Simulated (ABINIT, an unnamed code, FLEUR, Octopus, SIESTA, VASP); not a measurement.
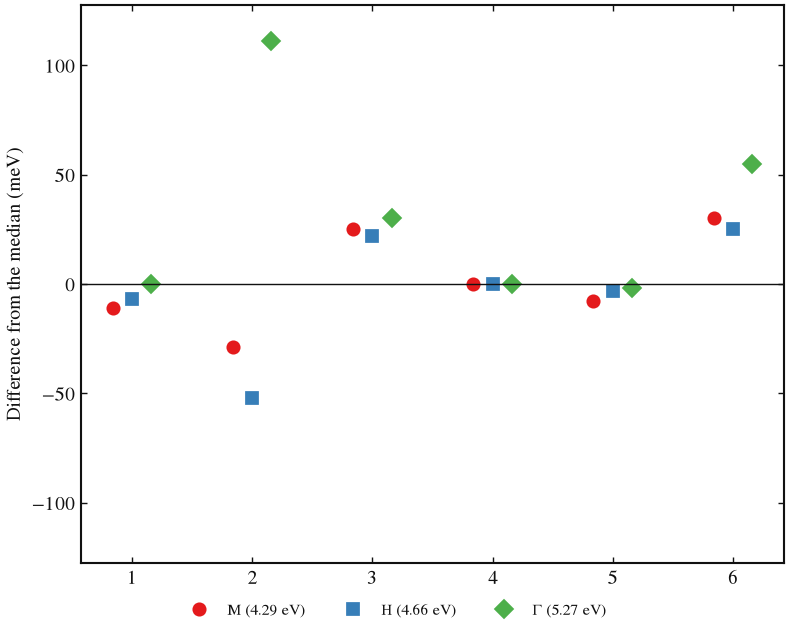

Lowest conduction level at each named k point, counted from the valence-band top at H, for layered hexagonal BN, space group P6_3/mmc (No. 194), 4 atoms in the cell; a = 2.498 Å, c = 6.636 Å (hexagonal axes). Six programs ran PBE (no spin polarisation, no spin-orbit coupling) on the same cell and 12×12×4 k mesh. The plot shows each result less the median of the plane-wave, real-space and all-electron runs, which the legend gives. The cell is at 5 GPa in the unnamed code.

The programs are ABINIT, the unnamed code, FLEUR, Octopus, SIESTA and VASP. Which number lies farthest out, and which program is it likely to be?

Number 2, off by +111 meV at Γ; it is SIESTA (local basis). The numbers: 1 FLEUR; 2 SIESTA; 3 Octopus; 4 the unnamed code; 5 VASP; 6 ABINIT.

The plane-wave, real-space and all-electron programs (unnamed code, ABINIT, Octopus, FLEUR and VASP) agree within 57 meV at these points. SIESTA departs by up to +111 meV (at Γ).

```csv
program,kind,valence electrons,M (eV),H (eV),Γ (eV)
FLEUR,all-electron,–,4.284,4.657,5.268
SIESTA,local basis,16,4.266,4.612,5.379
Octopus,real-space grid,16,4.320,4.686,5.298
unnamed code,plane waves,16,4.295,4.664,5.268
VASP,plane waves,16,4.287,4.661,5.266
ABINIT,plane waves,16,4.325,4.689,5.323
```

Settings. all-electron, Fermi-Dirac smearing of 0.05 eV (FLEUR MaX-R8.1 (later development tree)). PseudoDojo 0.4 standard (PBE files), DZP (energy shift 0.003 Ry) basis, Fermi-Dirac smearing of 0.05 eV (SIESTA 5.4.2). pseudodojo_pbe (PseudoDojo 0.5, PBE), Fermi-Dirac smearing of 0.05 eV (Octopus 16.4). Unnamed-code PAW, 420 eV cutoff, Fermi-Dirac smearing of 0.05 eV (unnamed code). VASP PAW PBE potentials, release 64 (N, B), 520 eV cutoff, Fermi-Dirac smearing of 0.05 eV (VASP 6.6.1). SG15 NC PBE v1.2, 1143 eV cutoff, Fermi-Dirac smearing of 0.05 eV (ABINIT 10.8.3 (patched build)).

LDA, GGA and most meta-GGA functionals understate gaps. SIESTA: the basis of atomic orbitals isn't converged, which shifts gaps and empty levels.

Cost of the runs:

- unnamed code: 3 s of wall time on 1 thread of an Intel Xeon at 2.3 GHz, started by `dft run input.yaml --threads 1 --pin off --max-ram 3584MiB --backend cpu --events-out ev --progress --plain --runs-dir out`.
- ABINIT: started by `abinit run.abi > log 2>&1`.
- FLEUR: started by `inpgen -f crystal.txt -profile fastHighL; fleur_MPI; fleur_MPI (bands)`.
- Octopus: started by `OMP_NUM_THREADS=1 octopus > out.log`.
- SIESTA: started by `siesta < BN.fdf > BN.out 2>&1`.
- VASP: started by `mpirun -np 1 vasp_std > vasp.out`.

Timed once on a shared host, so it is rough. A run may also have computed things that aren't shown. The unnamed code was a development build.
